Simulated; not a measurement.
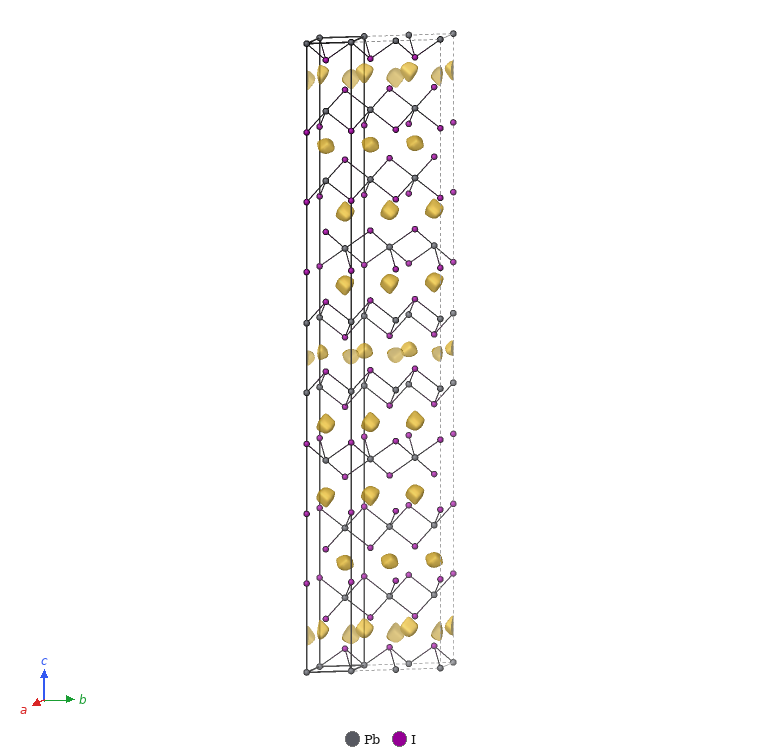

Crystal voids of PbI2 (R-3m): the yellow surface encloses the regions where the procrystal electron density, the sum of the densities of spherically averaged neutral Hartree-Fock atoms, is below 0.002 e/bohr³ (1×3×1 cells, view slightly off an axis). No self-consistent density enters. Pale faces close the region where the drawn box cuts it. From Rb on the atoms have core potentials, so only their outer electrons count.

The cell is taken from the end point of a relaxation with the program, DFT PBE+D3(BJ), scalar-relativistic, plane waves, PAW.

```yaml
crystal:
  lattice:
    - [4.55594, 0.00000, 0.00000]
    - [-2.27797, 3.94556, 0.00000]
    - [0.00000, 0.00000, 63.00353]
  atoms:
    - { symbol: Pb, position: [0.66667, 0.33333, 0.77792] }
    - { symbol: Pb, position: [0.00000, 0.00000, 0.00000] }
    - { symbol: Pb, position: [0.66667, 0.33333, 0.88875] }
    - { symbol: I, position: [0.66667, 0.33333, 0.69670] }
    - { symbol: I, position: [0.66667, 0.33333, 0.96996] }
    - { symbol: I, position: [0.33333, 0.66667, 0.80796] }
    - { symbol: I, position: [0.00000, 0.00000, 0.85871] }
    - { symbol: I, position: [0.33333, 0.66667, 0.91878] }
    - { symbol: I, position: [0.00000, 0.00000, 0.74789] }
    - { symbol: Pb, position: [0.33333, 0.66667, 0.11125] }
    - { symbol: Pb, position: [0.66667, 0.33333, 0.33333] }
    - { symbol: Pb, position: [0.33333, 0.66667, 0.22208] }
    - { symbol: I, position: [0.33333, 0.66667, 0.03004] }
    - { symbol: I, position: [0.33333, 0.66667, 0.30330] }
    - { symbol: I, position: [0.00000, 0.00000, 0.14129] }
    - { symbol: I, position: [0.66667, 0.33333, 0.19204] }
    - { symbol: I, position: [0.00000, 0.00000, 0.25211] }
    - { symbol: I, position: [0.66667, 0.33333, 0.08122] }
    - { symbol: Pb, position: [0.00000, 0.00000, 0.44459] }
    - { symbol: Pb, position: [0.33333, 0.66667, 0.66667] }
    - { symbol: Pb, position: [0.00000, 0.00000, 0.55541] }
    - { symbol: I, position: [0.00000, 0.00000, 0.36337] }
    - { symbol: I, position: [0.00000, 0.00000, 0.63663] }
    - { symbol: I, position: [0.66667, 0.33333, 0.47462] }
    - { symbol: I, position: [0.33333, 0.66667, 0.52538] }
    - { symbol: I, position: [0.66667, 0.33333, 0.58545] }
    - { symbol: I, position: [0.33333, 0.66667, 0.41455] }
```

Question: What share of the cell is void by this measure?

Answer: The voids take about 2.2 % of the cell (25 Å³ of 1132.5 Å³) and are bounded by about 92 Å² of surface per cell.

Question: What shape does the empty space take in three dimensions?

Answer: They are isolated pockets that do not connect across cells.

Question: How low does the density fall, and where?

Answer: To about 0.00093 e/bohr³ near 0.00, 0.00, 0.06 (fractional), 3.1 Å from the nearest nucleus.

Question: At what density do the voids first join through the crystal?

Answer: At about 0.0028 e/bohr³, as a two-dimensional network in layers parallel to (001).

Cost: the PBE+D3(BJ) cell relaxation behind this (9 atoms in its input) took 20 min of wall time on one thread (processor not recorded). Launch command: `dft run input.yaml --threads 1 --pin off --max-ram 3072MiB --backend cpu --events-out ev --progress --plain --runs-dir out`. The program was a development build.
